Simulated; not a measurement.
## Single-point calculation, with input and output: HfO2 (part 2 of 2)

Continued. System: HfO2 (P4₂/mnm, 6 atoms in the cell). Method: DFT, dielectric-dependent PBE0 (fraction 1/eps_inf of PBE), plane waves, PAW, no spin polarisation; cutoff 420 eV, 4×4×4 k-mesh, fixed occupations. The structure derives from a Materials Project entry. The geometry comes from this level: r2SCAN.

**File bands.tsv**
```
# k_distance	band_0	band_1	band_2	band_3	band_4	band_5	band_6	band_7	band_8	band_9	band_10	band_11	band_12	band_13	band_14	band_15	band_16	band_17	band_18	band_19	band_20	band_21	band_22	band_23	band_24	band_25	band_26	band_27	band_28	band_29	band_30	band_31	band_32	band_33	band_34	band_35	band_36	band_37	band_38	band_39	band_40	band_41	band_42
# fermi_ev = 11.158655
# lock_threshold_ev = 1e-6
# [0, 0, 0] at k_distance = 0.000000
# [0, 0.5, 0] at k_distance = 0.649318
# [0.5, 0.5, 0] at k_distance = 1.298635
# [0, 0, 0.5] at k_distance = 2.638458
# [0, 0.5, 0.5] at k_distance = 3.287775
# [0.5, 0.5, 0.5] at k_distance = 3.937093
# [-0.002604, -0.002604, 0] at k_distance = 5.280197
# levels_relative_to = fermi_ev
# free_energy_ev = -33719.795179
# largest_residual_norms_ev = 5.943e-5 5.950e-5 1.872e-4 1.918e-4 5.198e-4 5.223e-4 7.610e-4 7.619e-4 4.333e-4 4.380e-4 2.928e-4 2.932e-4 1.860e-3 1.861e-3 1.261e-3 1.263e-3 1.443e-3 1.444e-3 1.866e-3 1.898e-3 1.968e-3 1.980e-3 2.004e-3 2.005e-3 8.847e-4 8.857e-4 1.115e-3 1.609e-3 1.765e-3 1.765e-3 1.317e-3 1.320e-3 1.019e-3 1.097e-3 1.714e-3 1.768e-3 1.368e-3 1.373e-3 8.341e-4 8.350e-4 1.355e-3 1.415e-3 1.015e-3
0.000000	-62.641969	-62.630641	-30.484985	-30.484985	-30.142347	-30.142347	-30.024337	-29.948677	-19.012599	-18.206636	-17.031812	-17.031812	-12.508326	-12.508326	-12.499086	-12.468451	-12.468301	-12.468301	-12.464266	-12.464266	-12.444219	-12.438475	-12.421595	-12.416827	-12.313939	-12.313939	-5.804186	-5.279251	-4.537253	-3.718655	-3.718655	-1.925990	-1.925990	-1.675695	-0.676569	-0.406983	-0.406983	0.000000	6.029879	6.199958	7.404677	7.760861	7.760861
0.649318	-62.636274	-62.636274	-30.366162	-30.366162	-30.275566	-30.275566	-29.986476	-29.986476	-18.227250	-18.227250	-17.473610	-17.473610	-12.481172	-12.481172	-12.474163	-12.474163	-12.468972	-12.468972	-12.455836	-12.455836	-12.441250	-12.441250	-12.422686	-12.422686	-12.409938	-12.409938	-4.418056	-4.418056	-3.613596	-3.613596	-2.961604	-2.961604	-2.836845	-2.836845	-1.450210	-1.450210	-0.672513	-0.672513	6.733424	6.733424	8.424196	8.424196	8.690361
1.298635	-62.636263	-62.636263	-30.511799	-30.511799	-30.125022	-30.125022	-29.986288	-29.986288	-18.540829	-18.540829	-17.097793	-17.097793	-12.509978	-12.509978	-12.484342	-12.484342	-12.465605	-12.465605	-12.458528	-12.458528	-12.441134	-12.441134	-12.418568	-12.418568	-12.335621	-12.335621	-5.548298	-5.548298	-3.800471	-3.800471	-2.441357	-2.441357	-1.823521	-1.823521	-1.129136	-1.129136	-0.779249	-0.779249	6.298657	6.298657	7.831589	7.831589	8.870201
2.638458	-62.613653	-62.613653	-30.689828	-30.689828	-30.222513	-30.222513	-30.179165	-30.179165	-17.771488	-17.771488	-17.478234	-17.478234	-12.471399	-12.471399	-12.468473	-12.468473	-12.463457	-12.463457	-12.461129	-12.461129	-12.459328	-12.459328	-12.420121	-12.420121	-12.409861	-12.409861	-4.195072	-4.195072	-3.454096	-3.454096	-3.249218	-3.249218	-2.141673	-2.141673	-2.128946	-2.128946	-1.022833	-1.022833	7.752402	7.752402	8.237434	8.237434	8.301852
3.287775	-62.613656	-62.613656	-30.730644	-30.730644	-30.187943	-30.187943	-30.168211	-30.168211	-18.228599	-18.228599	-16.979945	-16.979945	-12.485197	-12.485197	-12.469552	-12.469552	-12.466278	-12.466278	-12.462481	-12.462481	-12.453253	-12.453253	-12.443604	-12.443604	-12.349538	-12.349538	-4.911774	-4.911774	-3.773471	-3.773471	-2.513858	-2.513858	-1.853711	-1.853711	-1.820614	-1.820614	-0.912489	-0.912489	6.262147	6.262147	8.546255	8.546255	9.182180
3.937093	-62.613621	-62.613621	-30.687985	-30.687985	-30.228083	-30.228083	-30.182143	-30.182143	-17.828931	-17.828931	-17.398720	-17.398720	-12.470690	-12.470690	-12.467660	-12.467660	-12.464538	-12.464538	-12.463041	-12.463041	-12.457820	-12.457820	-12.421040	-12.421040	-12.405792	-12.405792	-4.312460	-4.312460	-4.186090	-4.186090	-3.237050	-3.237050	-2.101442	-2.101442	-1.105338	-1.105338	-0.498603	-0.498603	7.266661	7.266661	8.007619	8.007619	8.691682
5.280197	-62.641964	-62.630641	-30.484987	-30.484963	-30.142364	-30.142341	-30.024333	-29.948670	-19.012544	-18.206609	-17.031904	-17.031817	-12.508326	-12.508320	-12.499085	-12.468450	-12.468300	-12.468300	-12.464267	-12.464266	-12.444218	-12.438475	-12.421595	-12.416827	-12.313959	-12.313941	-5.804050	-5.279109	-4.537165	-3.718641	-3.718546	-1.926044	-1.925986	-1.675643	-0.676625	-0.407279	-0.407010	-0.000006	6.029999	6.200046	7.404762	7.760868	7.761019
```

**File rho_z.tsv**
```
# z_ang	rho[e/angstrom^3]
# format = dft-planar-average/11
# lattice	4.838298403	0.000000000	0.000000000
# lattice	0.000000000	4.838298403	0.000000000
# lattice	0.000000000	0.000000000	3.219993075
# sites	6
# site	72	0.000000000	0.000000000	0.000000000
# site	72	2.419149201	2.419149201	1.609996537
# site	8	0.943247305	3.895051098	1.609996537
# site	8	1.475901897	1.475901897	0.000000000
# site	8	3.362396506	3.362396506	0.000000000
# site	8	3.895051098	0.943247305	1.609996537
0.000000	1.749845e0
0.134166	1.633703e0
0.268333	1.331312e0
0.402499	9.574045e-1
0.536666	6.346928e-1
0.670832	4.336782e-1
0.804998	3.677161e-1
0.939165	4.336782e-1
1.073331	6.346928e-1
1.207497	9.574045e-1
1.341664	1.331312e0
1.475830	1.633703e0
1.609997	1.749845e0
1.744163	1.633703e0
1.878329	1.331312e0
2.012496	9.574045e-1
2.146662	6.346928e-1
2.280828	4.336782e-1
2.414995	3.677161e-1
2.549161	4.336782e-1
2.683328	6.346928e-1
2.817494	9.574045e-1
2.951660	1.331312e0
3.085827	1.633703e0
```

**File v_z.tsv**
```
# z_ang	v_es[eV]	v_tot[eV]
# format = dft-planar-average/11
# xc	{"exchange":"pbe","correlation":"pbe","exx":{"coeff":0.21263005544537958,"omega":null}}
# density_cutoff_ev	1680
# datasets	Hf=:simpson_from_first_knot:soft:fock:shift=0	O=:simpson_from_first_knot:soft:fock:shift=0
# lattice	4.838298403	0.000000000	0.000000000
# lattice	0.000000000	4.838298403	0.000000000
# lattice	0.000000000	0.000000000	3.219993075
# sites	6
# site	72	0.000000000	0.000000000	0.000000000
# site	72	2.419149201	2.419149201	1.609996537
# site	8	0.943247305	3.895051098	1.609996537
# site	8	1.475901897	1.475901897	0.000000000
# site	8	3.362396506	3.362396506	0.000000000
# site	8	3.895051098	0.943247305	1.609996537
0.000000	5.658331e0	-4.280874e0
0.134166	5.991841e0	-3.790585e0
0.268333	6.941932e0	-2.499285e0
0.402499	8.304116e0	-7.105277e-1
0.536666	9.927424e0	1.374771e0
0.670832	1.132795e1	3.132852e0
0.804998	1.180494e1	3.747554e0
0.939165	1.132795e1	3.132852e0
1.073331	9.927424e0	1.374771e0
1.207497	8.304116e0	-7.105277e-1
1.341664	6.941932e0	-2.499285e0
1.475830	5.991841e0	-3.790585e0
1.609997	5.658331e0	-4.280874e0
1.744163	5.991841e0	-3.790585e0
1.878329	6.941932e0	-2.499285e0
2.012496	8.304116e0	-7.105277e-1
2.146662	9.927424e0	1.374771e0
2.280828	1.132795e1	3.132852e0
2.414995	1.180494e1	3.747554e0
2.549161	1.132795e1	3.132852e0
2.683328	9.927424e0	1.374771e0
2.817494	8.304116e0	-7.105277e-1
2.951660	6.941932e0	-2.499285e0
3.085827	5.991841e0	-3.790585e0
```

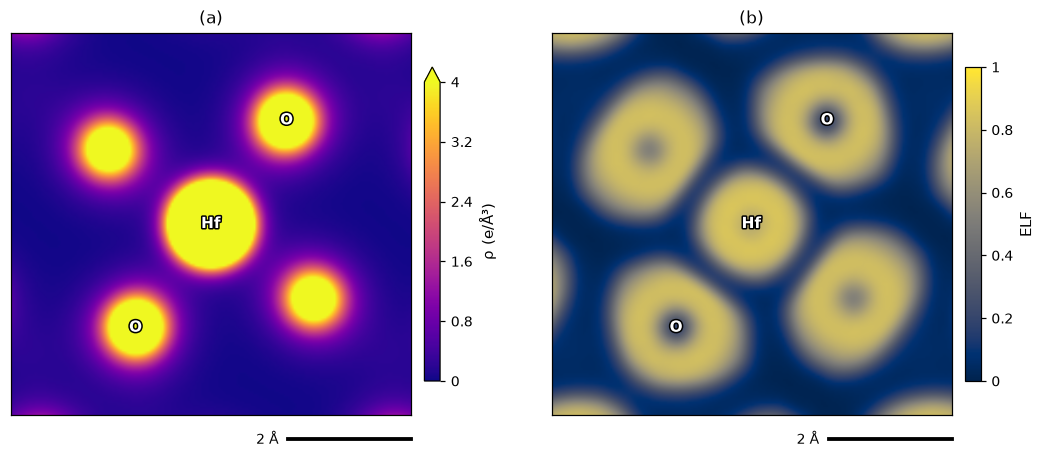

*(a) valence charge density (pseudo); (b) ELF on the (111) plane of the conventional cell.*

The section cuts through Hf and O sites. Hf–O (2.09 Å): the density is about 0.75 e/Å³ at the midpoint; the ELF peaks at about 0.85 in the valence shell of O, 0.6 Å from its nucleus, and drops to about 0.15 between the two atoms. Away from the nuclei the density in this plane falls to 0.03 e/Å³ at its lowest. The strong features right at Hf lie inside the PAW spheres (semicore, d or f shells) and say nothing about bonding. The plotted fields are those of the smooth pseudo-waves, so they aren't physical inside the PAW spheres.

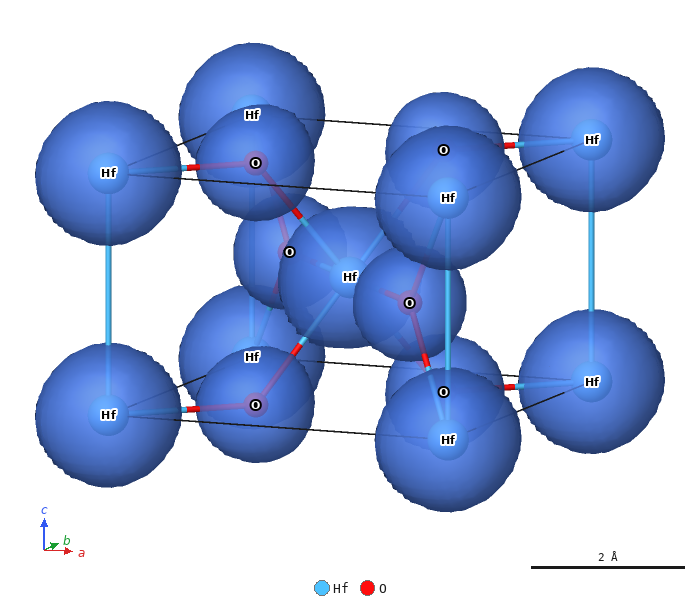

*Isosurface of the valence charge density (pseudo) at 1 e/Å³ (blue), seen slightly off an axis. Sticks mark near contacts. The outline is the cell set on symmetry axes.*

At this value the density breaks into separate islands; it holds about 80 % of the electrons treated as valence (semicore included). It is pinched off along the Hf–O (2.09 Å) and Hf–Hf (3.22 Å) contacts. On the grid the lowest density along these lines, outside the cores, is 0.7 e/Å³ (Hf–O, 2.09 Å) and 0.21 e/Å³ (Hf–Hf, 3.22 Å).

The run was set up as follows.

**Input file**
```yaml
crystal:
  lattice:
    - [4.8382984025, 0.0, 0.0]
    - [0.0, 4.8382984025, 0.0]
    - [0.0, 0.0, 3.2199930745]
  atoms:
    - { symbol: Hf, position: [0.0, 0.0, 0.0] }
    - { symbol: Hf, position: [0.5, 0.5, 0.5] }
    - { symbol: O, position: [0.1949543468, 0.8050456532, 0.5] }
    - { symbol: O, position: [0.3050456532, 0.3050456532, 0.0] }
    - { symbol: O, position: [0.6949543468, 0.6949543468, 0.0] }
    - { symbol: O, position: [0.8050456532, 0.1949543468, 0.5] }
  host: atoms
kpoints:
  mp_grid: { grid: [4, 4, 4] }
  band_path:
    path:
      - [0.0, 0.0, 0.0]
      - [0.0, 0.5, 0.0]
      - [0.5, 0.5, 0.0]
      - [0.0, 0.0, 0.5]
      - [0.0, 0.5, 0.5]
      - [0.5, 0.5, 0.5]
      - [-0.002604, -0.002604, 0.0]
    npoints: 1
hamiltonian:
  xc:
    exchange: pbe
    correlation: pbe
    exx: { coeff: inverse_dielectric }
scf:
  occupations: { method: fixed }
  n_extra_bands: 5
output:
  forces: true
  stress: true
  eigenvalues: true
  write_density: true
  write_potential: true
  elf: true
  volumetric_format: npy
```

Launch command:
```bash
dft run input.yaml --threads 4 --pin off --max-ram 5529MiB --backend cpu --events-out ev --progress --plain --runs-dir out
```

**Summary**

| quantity | value |
| --- | --- |
| outcome | converged |
| space group (tolerance 0.01 Å) | P4₂/mnm (136) |
| electrons treated | 76 |
| free energy | −33719.7952 eV |
| Fermi energy | 11.159 eV |
| gap on the k-point mesh | 6.03 eV |
| pressure | 1.04 GPa |
| largest force (length of the vector) | 0.046 eV/Å |
| hardware | 4 threads of Arm Neoverse V2, 24 GiB of memory available, shared host |
| wall time | 74 s (CPU time 4.3 min) |
| peak memory | 1.5 GiB |

The program warns: the exchange loop's threshold is looser than advised for the stress; the SCF threshold is looser than advised for the printed stress. Spin–orbit coupling is left out, which matters for Hf.
